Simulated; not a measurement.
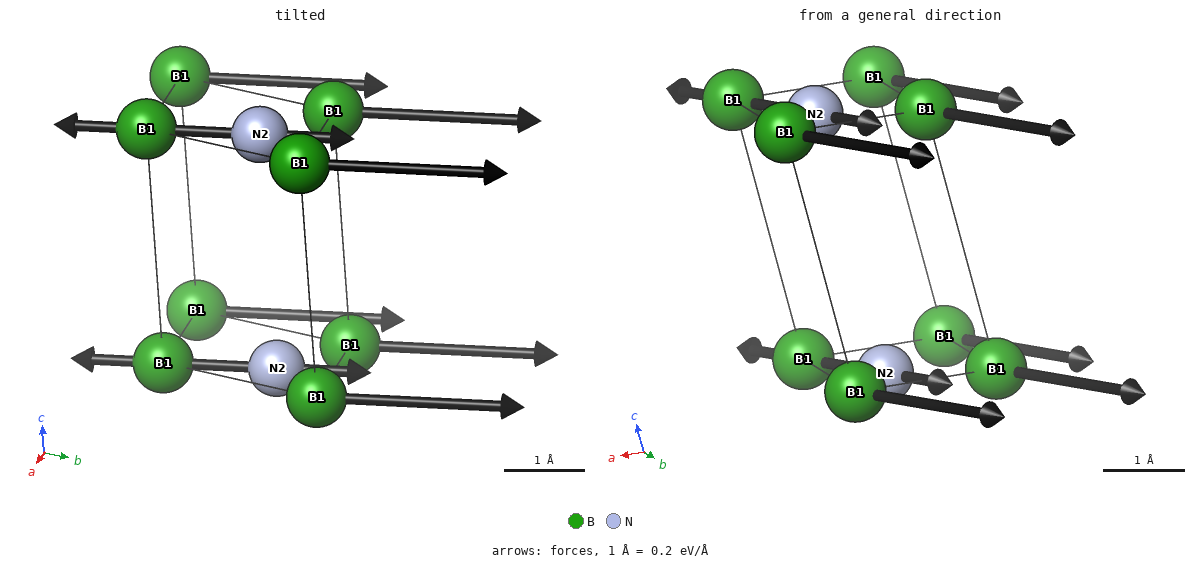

We look at a spheres-only model of the crystal slightly off an axis and from a general direction. Lines trace the edges of the cell (the run's own, in a reduced setting). The arrows are the computed forces on the atoms.

System: BN. The calculation used DFT PBE+D3(BJ), scalar-relativistic, plane waves, PAW, with a basis cut at 420 eV, k-points about 0.26 Å⁻¹ apart, Gaussian smearing of 0.05 eV, no spin polarisation.

> Would an optimiser stop at this geometry?

No. The atoms still feel forces of up to about 0.46 eV/Å, far above a usual threshold of 0.01 to 0.03 eV/Å.

> Identify the atom with the maximum force.

B1 and N2, about 0.46 eV/Å.

Provenance: a structure listed in the Materials Project. The cell was then strained or its atoms displaced on purpose. An electronic-structure calculation with the program was run on it.

Run time: the PBE+D3(BJ) single point behind this (2 atoms in its input) took 5.1 s of wall time on one thread (processor not recorded). The program was a development build.
